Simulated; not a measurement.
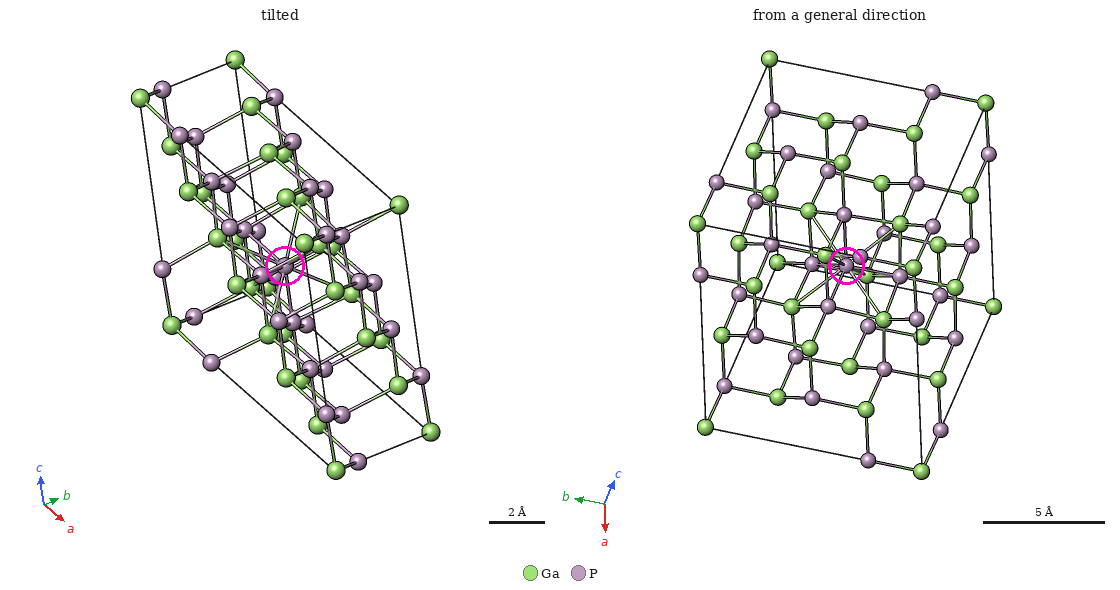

A ball-and-stick rendering, viewed slightly off an axis and from a general direction. The wireframe shows the supercell. The host is GaP, in a cell of 32 sites, and the cell is neutral. A ring marks the defect's site.

Where does the cell differ from the host, and how?

Answer. An interstitial phosphorus atom. It is bonded to six Ga and four P (about 2.9 Å to Ga, 2.4 Å to P).

Electronic-structure method: DFT PBE, scalar-relativistic, plane waves, PAW. Parameters: an energy cutoff of 420 eV, the zone sampled with 2×2×2 points, Gaussian smearing of 0.01 eV, collinear spins.

Does the defect leave unpaired spin?

Answer. No net moment in this solution; with an odd number of electrons that comes from partly filled bands.

The atoms were relaxed in the host's cell with DFT PBE, scalar-relativistic, plane waves, PAW.

The PBE relaxation behind this (33 atoms in its input) took 5 min of wall time on 4 threads of Arm Neoverse V1, with a peak memory of 2.6 GiB. The machine was shared with other jobs. The program was a development build.
